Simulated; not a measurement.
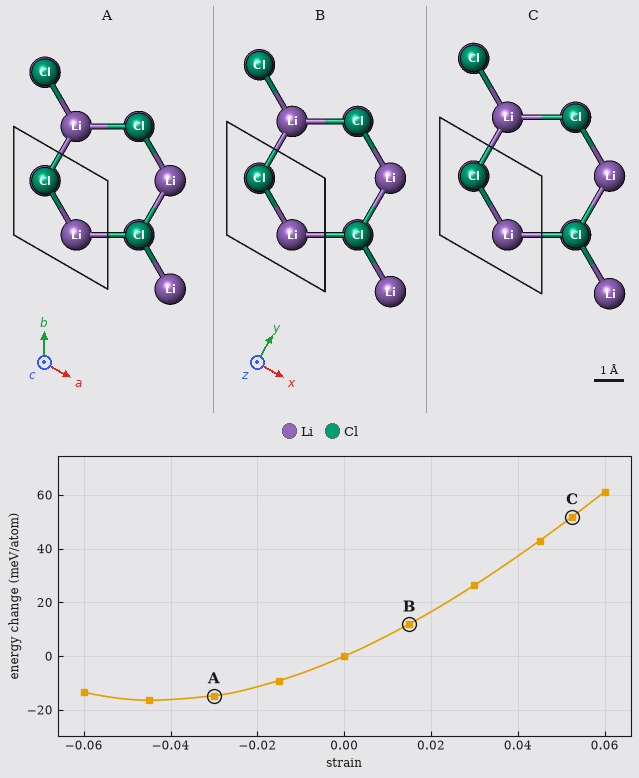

Solid LiCl (P6_3mc): the cell is strained equally along x and y, with the atoms kept at their fractional coordinates. x, y and z are the Cartesian axes of the input. The lettered frames are marked on the plot. The picture is a ball-and-stick view of the cell of the calculation, repeated 2 × 2 × 1 with one cell outlined, seen along the c axis.

The calculation used an electronic-structure code, DFT LDA, scalar-relativistic, plane waves, PAW. Set-up: plane-wave cutoff 420 eV; k-point mesh 9 × 9 × 4; occupations gaussian; smearing width 0.05 eV; no spin polarisation. Energies (free energies at the smearing named) are counted from the cell as listed in its source, which wasn't relaxed.

**Read off the main features of the energy profile.**

Of the computed points the lowest is at the strain −0.045, −16.4 meV/atom. At the ends of the scan the energy is −13.4 meV/atom (−0.06) and 61.2 meV/atom (0.06). The unrelaxed reference is under a pressure of −2.7 GPa, which tilts the curve. The distortion keeps the space group P6_3mc. At the strain −0.06 the cell of the drawing goes a 3.925 → 3.689 Å, b 3.925 → 3.689 Å.

The computed points:

| strain | energy change (meV/atom) |
| --- | --- |
| −0.0600 | −13.4 |
| −0.0450 | −16.4 |
| −0.0300 | −14.7 |
| −0.0150 | −9.1 |
| 0.0000 | 0.0 |
| 0.0150 | 12.0 |
| 0.0300 | 26.4 |
| 0.0450 | 43.0 |
| 0.0525 | 51.9 |
| 0.0600 | 61.2 |

Run times: 10 of the runs behind this (LDA single point; inputs of 4 atoms) needed 6.1 to 9.7 s of wall time each (median 7 s), on one thread (processor not recorded). Launch command: `dft run input.yaml --threads 1 --pin off --max-ram 1228MiB --backend cpu --events-out ev --progress --plain --runs-dir out`. The program was a development build.
